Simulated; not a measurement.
```cif
data_structure
_symmetry_space_group_name_H-M 'P 1'
_symmetry_Int_Tables_number 1
_cell_length_a 4.0290
_cell_length_b 4.0290
_cell_length_c 22.4250
_cell_angle_alpha 90.000
_cell_angle_beta 90.000
_cell_angle_gamma 120.000
_cell_volume 315.25
loop_
_atom_site_label
_atom_site_type_symbol
_atom_site_fract_x
_atom_site_fract_y
_atom_site_fract_z
_atom_site_occupancy
Ba1 Ba 0.00000 0.00000 0.26650 1
Ba2 Ba 0.66667 0.33333 0.59983 1
Ba3 Ba 0.33333 0.66667 0.93317 1
Ba4 Ba 0.66667 0.33333 0.06683 1
Ba5 Ba 0.33333 0.66667 0.40017 1
Ba6 Ba 0.00000 0.00000 0.73350 1
N1 N 0.00000 0.00000 0.00000 1
N2 N 0.66667 0.33333 0.33333 1
N3 N 0.33333 0.66667 0.66667 1
```

Space group R-3m; computed without spin polarisation.

Theory: DFT PBE, plane waves, PAW.

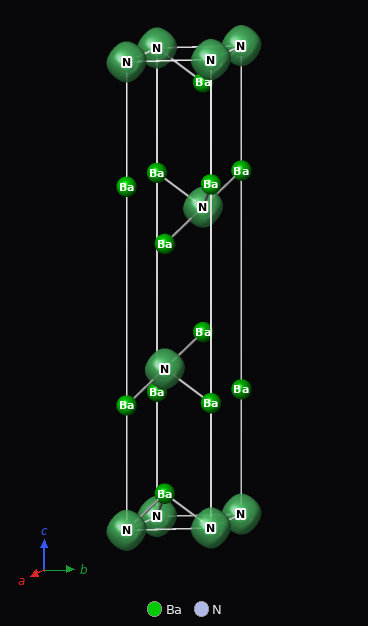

Ba2N. Isosurface of the ELF at 0.75 (green), seen slightly off an axis. Core shells and regions of very low density are left out. Sticks mark near contacts.

Core electrons are frozen (PAW), and the valence fields are smoothed inside the atomic spheres.

**What do the ELF domains correspond to?**

At this value the surface marks out three regions wrapped around N (the valence shell of each), counted in one cell of 9 atoms. Regions shared between cells count once. Profiles from the grid: Ba–N (2.77 Å): the ELF is about 0.15 at the midpoint (no localised pair shows between them).

**Metal or insulator at this level of theory?**

It has no gap at the Fermi level at this level of theory.

The run behind this (3 atoms in its input) took 11 s of wall time on one thread (processor not recorded). The program was a development build.
